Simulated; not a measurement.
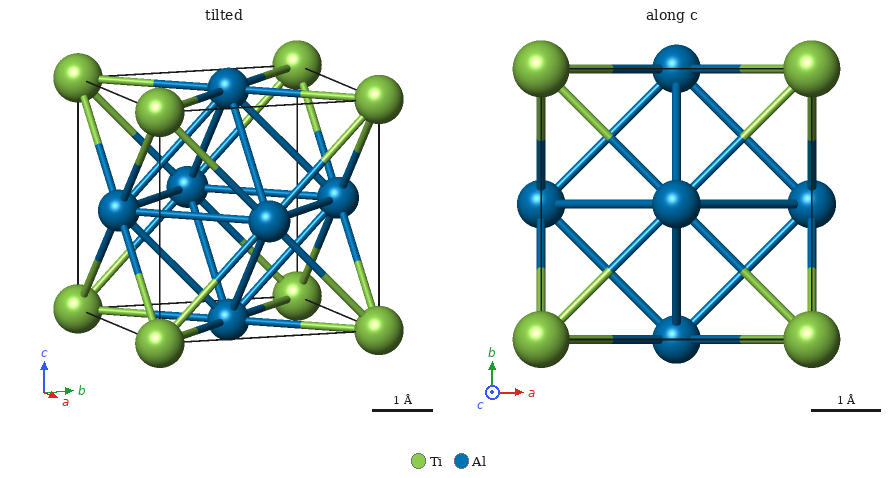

Shown here is a ball-and-stick view of the crystal, taken slightly off an axis and along the c axis. The conventional unit cell is outlined; an atom on or near a face, edge or corner is repeated at each equivalent position. Cell: a = 3.95 Å, b = 3.95 Å, c = 3.95 Å, α = 90.00°, β = 90.00°, γ = 90.00°.

The starting point was a structure listed in the Materials Project. Earlier steps of the study may have refined or changed the cell and positions. It went into a calculation with the program.

**What is this?**

The compound is TiAl₃. The atoms follow space group Pm-3m (No. 221); the Bravais lattice is primitive cubic. The structure is of the kind named Cu₃Au (L1₂) type. It has 4 atoms to the cell (1 Ti, 3 Al). The neighbours of Ti are twelve Al in a cuboctahedral arrangement at about 2.8 Å. Around each Al lie eight Al and four Ti in a cuboctahedral arrangement (about 2.8 Å to Al, 2.8 Å to Ti). The bonds build a three-dimensional framework.

The calculation used DFT PBEsol, scalar-relativistic, plane waves, PAW, with wavefunction cutoff 420 eV, a 10×10×10 grid in reciprocal space, Gaussian smearing of 0.1 eV, no spin polarisation.

**Does it come out as a metal, or with a gap?**

No gap: in this calculation bands cross the Fermi level.

**Predict the Bader charges.**

Ti +0.70 e; Al -0.23 e.

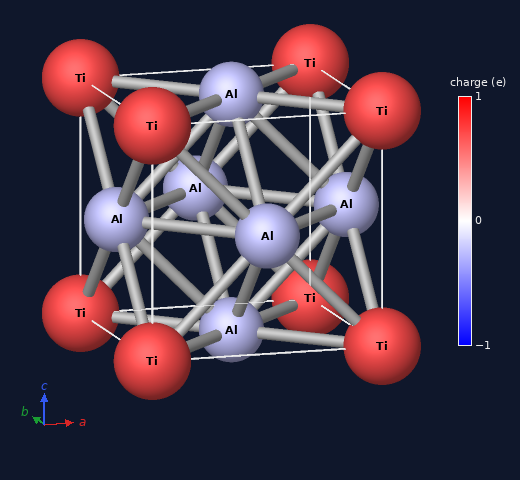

The atoms coloured by those charges. The run's cell of 4 atoms is drawn.

**Is the structure in equilibrium?**

Yes. All forces vanish to within 0.01 eV/Å. The pressure is 0.0 GPa, close to zero.

Run time: the PBEsol single point behind this (4 atoms in its input) took 51 s of wall time on one thread of Intel Xeon Platinum 8259CL (Skylake/Cascade Lake), with a peak memory of 0.43 GiB. Launch command: `dft run input.yaml --threads 1 --pin off --max-ram 2560MiB --backend cpu --events-out ev --progress --plain --runs-dir out`. The host was shared, so the time is rough. The program was a development build.
